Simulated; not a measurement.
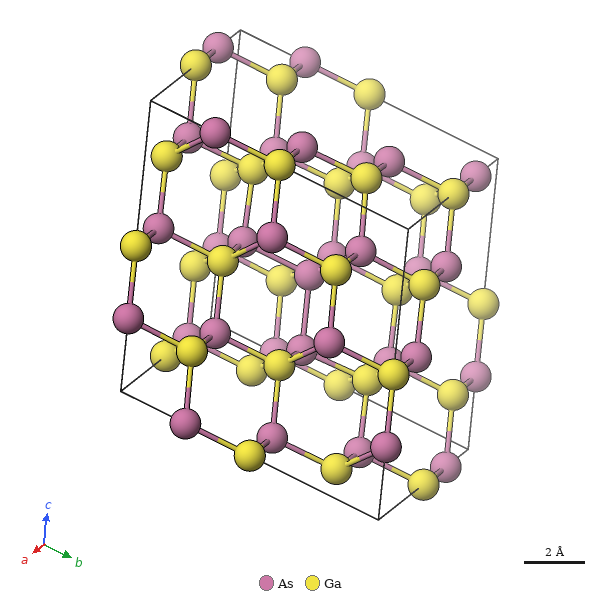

The image is a ball-and-stick drawing of a crystal, viewed slightly off an axis. One supercell is outlined, and atoms on its boundary appear in each equivalent place. The host is GaAs, in a cell of 32 sites, and the cell carries a charge of +1.

Where does the cell differ from the host, and how?

Arsenic on a gallium site (an antisite). It is bonded to four As in a tetrahedral arrangement at about 2.5 Å.

The calculation used DFT PBEsol, scalar-relativistic, plane waves, PAW, with a cutoff energy of 420 eV, Brillouin-zone sampling on a 3×3×3 mesh, Gaussian smearing of 0.02 eV, collinear spins.

Is the defect spin-polarised?

No net moment in this solution; with an odd number of electrons that comes from partly filled bands.

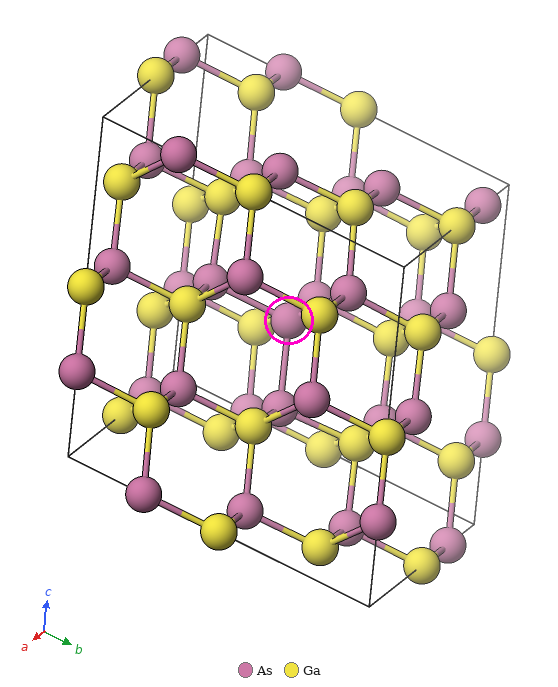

The same cell with a ring at the defect's site.

The atoms were relaxed in the host's cell with DFT PBEsol, scalar-relativistic, plane waves, PAW.

Run time: the PBEsol relaxation behind this (32 atoms in its input) took 30 min of wall time on 4 threads of Intel Xeon at 2.7 GHz, with a peak memory of 6.1 GiB. The machine was shared with other jobs. The program was a development build.
